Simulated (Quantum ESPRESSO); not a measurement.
**A series of single points on TiC**

System: TiC (Fm-3m, 2 atoms in the cell).
Method: Kohn-Sham DFT of a periodic cell, rev-vdW-DF2, PseudoDojo 0.4.1 SR PBE standard, no spin polarisation (Quantum ESPRESSO 7.5).

The 7 runs differ only in the geometry, by an even scaling of the cell at fixed fractional positions. The structure derives from a Materials Project entry.

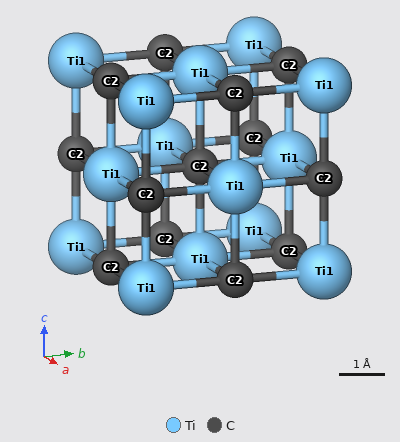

Figure 1. The structure of run 4 (ball-and-stick view of the cell 4 times as large as that of the calculation, set on its symmetry axes, seen slightly off an axis; atoms are numbered from 1 in the order of the input).

### Input of run 4
```
&CONTROL
  calculation = 'scf'
  prefix = 'pwscf'
  outdir = './tmp'
  pseudo_dir = './pseudo'
  tprnfor = .true.
  tstress = .true.
  disk_io = 'nowf'
/
&SYSTEM
  ibrav = 0
  nat = 2
  ntyp = 2
  ecutwfc = 84
  nbnd = 14
  input_dft = 'vdw-df2-b86r'
  occupations = 'smearing'
  smearing = 'fd'
  degauss = 0.00367493
/
&ELECTRONS
  conv_thr = 4d-10
  electron_maxstep = 120
  mixing_beta = 0.5
/
ATOMIC_SPECIES
Ti    47.8670 Ti.upf
C     12.0110 C.upf
CELL_PARAMETERS angstrom
   0.0000000000    2.1657188437    2.1657188437
   2.1657188437    0.0000000000    2.1657188437
   2.1657188437    2.1657188437    0.0000000000
ATOMIC_POSITIONS crystal
Ti     0.0000000000    0.0000000000    0.0000000000
C      0.5000000000    0.5000000000    0.5000000000
K_POINTS automatic
11 11 11 0 0 0
```

Command:
```bash
OMP_NUM_THREADS=1 pw.x -in pw.in > pw.out
```

Lattice vectors (Å) and fractional positions of run 4:
```
   0.000000    2.165719    2.165719
   2.165719    0.000000    2.165719
   2.165719    2.165719    0.000000
Ti  0.000000  0.000000  0.000000
C   0.500000  0.500000  0.500000
```

Run 2 differs from it as follows:
```diff
-   0.0000000000    2.1657188437    2.1657188437
-   2.1657188437    0.0000000000    2.1657188437
-   2.1657188437    2.1657188437    0.0000000000
+   0.0000000000    2.1364487848    2.1364487848
+   2.1364487848    0.0000000000    2.1364487848
+   2.1364487848    2.1364487848    0.0000000000
```

### Results, with one run withheld

| run | volume per atom (Å³) | free energy per atom, from the lowest run given (meV) | pressure (GPa) |
| --- | --- | --- | --- |
| 1 | 9.548 | 23.91 | 15.42 |
| 2 | 9.752 | ? | ? |
| 3 | 9.955 | 0.71 | 3.18 |
| 4 | 10.158 | 0.00 | −2.07 |
| 5 | 10.361 | 5.62 | −6.82 |
| 6 | 10.564 | 16.96 | −11.11 |
| 7 | 10.767 | 33.47 | −14.98 |

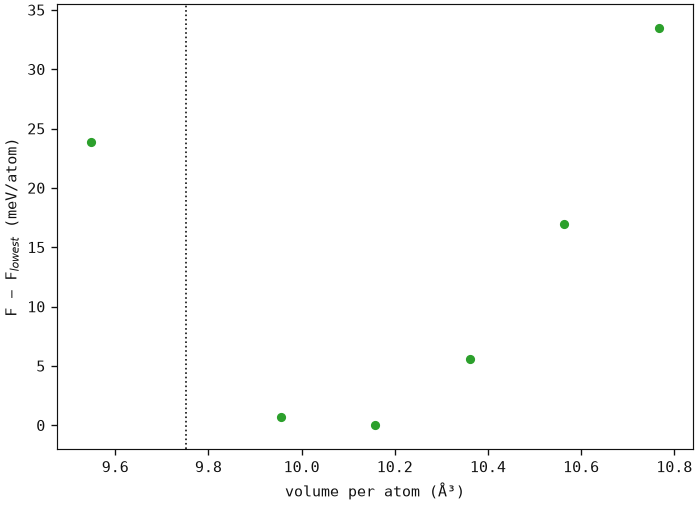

Figure 2. Free energy per atom of the runs given; the dotted line marks run 2.

Estimate the energy of run 2 from the others.

A cubic polynomial in V^(−2/3) (the Birch–Murnaghan form), fitted to the 6 runs given, misses them by under 0.01 meV per atom. With x = V^(−2/3) − 0.21245 Å⁻², it reads F = 0.90872 − 1499.8 x + 3.9667e+05 x² − 25690 x³ (meV per atom). At run 2 it gives 8.40 meV per atom, and the run itself gives 8.43. The slope of the fit gives a pressure −dF/dV of 9.02 GPa there, and the run prints 8.99 GPa. The fit has its minimum at 10.077 Å³ per atom, where V d²F/dV² gives 257 GPa: the bulk modulus at this level, since symmetry fixes the shape and the positions.

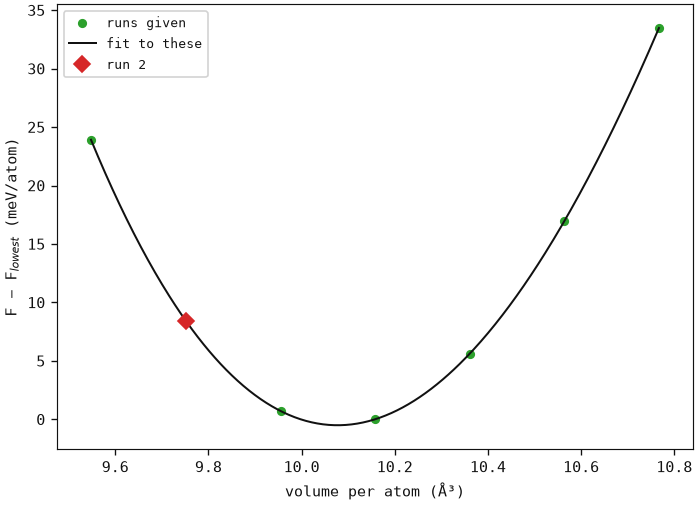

Figure 3. The fit and the withheld run.

### Some lines of the output (run 2)
```
[...]
     total energy              =    -130.60608571 Ry
     total energy              =    -130.77071425 Ry
     total energy              =    -130.94975702 Ry
     total energy              =    -130.95046224 Ry
     total energy              =    -130.95101292 Ry
     total energy              =    -130.95098126 Ry
     total energy              =    -130.95100140 Ry
     total energy              =    -130.95100169 Ry
     total energy              =    -130.95100172 Ry
     the Fermi energy is    15.4522 ev
!    total energy              =    -130.95100172 Ry
     The total energy is F=E-TS. E is the sum of the following terms:
     Computing stress (Cartesian axis) and pressure
          total   stress  (Ry/bohr**3)                   (kbar)     P=       89.87
```

Notes: Also noted for this run: potentials made for another functional. Points of doubt noted for this run: potentials made for another functional.

Run times: 7 timed runs behind this (rev-vdW-DF2 single point; inputs of 2 atoms) needed 86 to 89 s of wall time each (median 86 s), on one thread of Arm Neoverse V1. The hosts were shared, so the times are rough.
